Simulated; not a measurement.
EuAl$_{2}$Ge$_{2}$ (5 atoms in the cell), run with an electronic-structure code.

```
crystal:
  lattice:
    - [4.26028539321, 0.0, 0.0]
    - [-2.130142696605, 3.689515377891, 0.0]
    - [0.0, 0.0, 7.0925323544]
  atoms:
    - { symbol: Eu, position: [0.0, 0.0, 0.0], spin: 7.0, spin_axis: [0.0, 0.0, 1.0] }
    - { symbol: Al, position: [0.3333333333333, 0.6666666666667, 0.6325582006] }
    - { symbol: Al, position: [0.6666666666667, 0.3333333333333, 0.3674417994] }
    - { symbol: Ge, position: [0.3333333333333, 0.6666666666667, 0.2624741246] }
    - { symbol: Ge, position: [0.6666666666667, 0.3333333333333, 0.7375258754] }
basis:
  ecutwfc: 420
  ecutrho_ratio: 12
kpoints:
  mp_grid: { grid: [8, 8, 4] }
hamiltonian:
  xc: pbe
scf:
  occupations: { method: gaussian, width: 0.05 }
  initial_density: { chi_scale: 0.1 }
output:
  forces: true
  stress: true
  write_density: true
  write_potential: true
  elf: true
  volumetric_format: npy
magnetization:
  noncollinear: true
  spin_orbit: true
```

Command:
```bash
dft run input.yaml --threads 4 --pin off --max-ram 7168MiB --backend cpu --events-out ev --progress --plain --runs-dir out
```

Question: What does the convergence history look like?

Answer: Converged, in 21 iterations in all. There are 2 passes, of 18 and 3 iterations. In pass 1 (steps counted along the axis), the residual falls unevenly and jumps up by a factor of two or more 4 times on the way down, most sharply at step 4 (by a factor of about 15). The program keeps the magnetisation out of the quasi-Newton mixer until iteration 9 and then restarts the mixer with it.

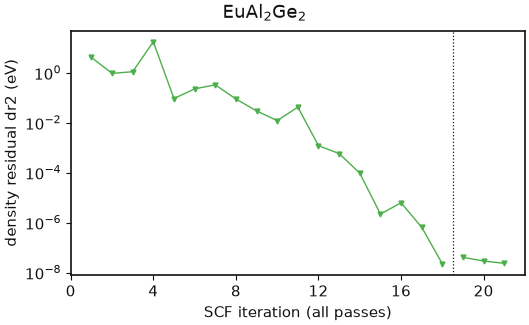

SCF iterations of a calculation: density residual dr2. The dotted line parts a first SCF on fewer bands from the closing SCF on all bands, which starts from the first one's density.

The run behind this (5 atoms in its input) took 73 s of wall time on 4 threads of Arm Neoverse V2, with a peak memory of 1.6 GiB. The host was shared with other jobs. The program was a development build.
